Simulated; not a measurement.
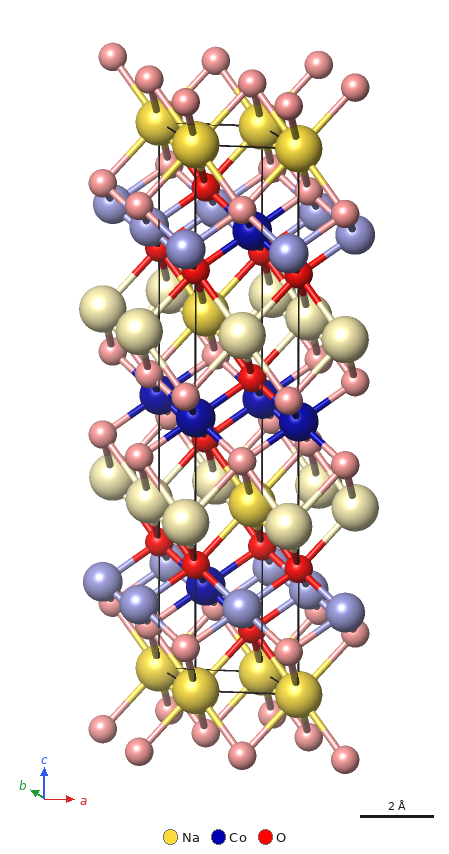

View slightly off an axis, drawn as a ball-and-stick model. The conventional unit cell is drawn as a box. Periodic images bonded to atoms of the box are shown as well, in fainter colours.

NaCoO₂, α-NaFeO₂ type, space group R-3m (No. 166), a = 2.882 Å, b = 2.882 Å, c = 15.481 Å, α = 90.00°, β = 90.00°, γ = 120.00°. The model was built from a structure listed in the Materials Project. Earlier steps of the study may have refined or changed the cell and positions. The program was used for an electronic-structure calculation on it.

This one geometry was computed with an electronic-structure code (DFT, plane waves, PAW) at six levels of theory: dielectric-dependent PBE0 (fraction 1/eps_inf of PBE), PBE0, PBE, r2SCAN, LC-wPBE and r2SCAN0. It was relaxed beforehand with r2SCAN.

Which level gives the highest pressure at this volume, and what does that say about its equilibrium volume?

Highest: PBE (6.4 GPa), which points to the largest equilibrium volume. Lowest, with the smallest volume: r2SCAN0 (-4.9 GPa). Levels within 0.5 GPa of each other can't be told apart.

How does the band gap change with the level of theory?

PBE: a gap of 1.03 eV, indirect; r2SCAN: a gap of 1.77 eV, indirect; dielectric-dependent PBE0 (fraction 1/eps_inf of PBE): a gap of 3.03 eV, indirect; PBE0: a gap of 4.88 eV, indirect; r2SCAN0: a gap of 5.53 eV, indirect; LC-wPBE: a gap of 9.48 eV, indirect.

Collect the results in a table.

| level | cutoff (eV) | k-mesh of the run's cell | gap (eV) | pressure (GPa) |
| --- | --- | --- | --- | --- |
| dielectric-dependent PBE0 (fraction 1/eps_inf of PBE) | 420 | 8×8×8 | 3.03 | 1.9 |
| PBE0 | 420 | 8×8×8 | 4.88 | -1.5 |
| PBE | 420 | 10×10×10 | 1.03 | 6.4 |
| r2SCAN | 500 | 10×10×10 | 1.77 | 0.0 |
| LC-wPBE | 420 | 8×8×8 | 9.48 | -4.2 |
| r2SCAN0 | 500 | 8×8×8 | 5.53 | -4.9 |

Gaps are taken on the k-mesh or band path of each run.

Cost: 6 timed runs behind this (inputs of 4 atoms) needed 3.7 s to 6 min of wall time each (median 3.5 min), on 4 threads of Arm Neoverse N1. Of these: PBE band structure, 3.7 s; r2SCAN single point, 7.7 s; LC-wPBE single point, 2.2 min; PBE0 single point, 4.8 min; r2SCAN0 single point, 6 min. Launch command: `dft run input.yaml --threads 4 --pin off --max-ram 7372MiB --backend cpu --events-out ev --progress --plain --runs-dir out`. This isn't a like-for-like benchmark. The hosts were shared, and the program was a development build.
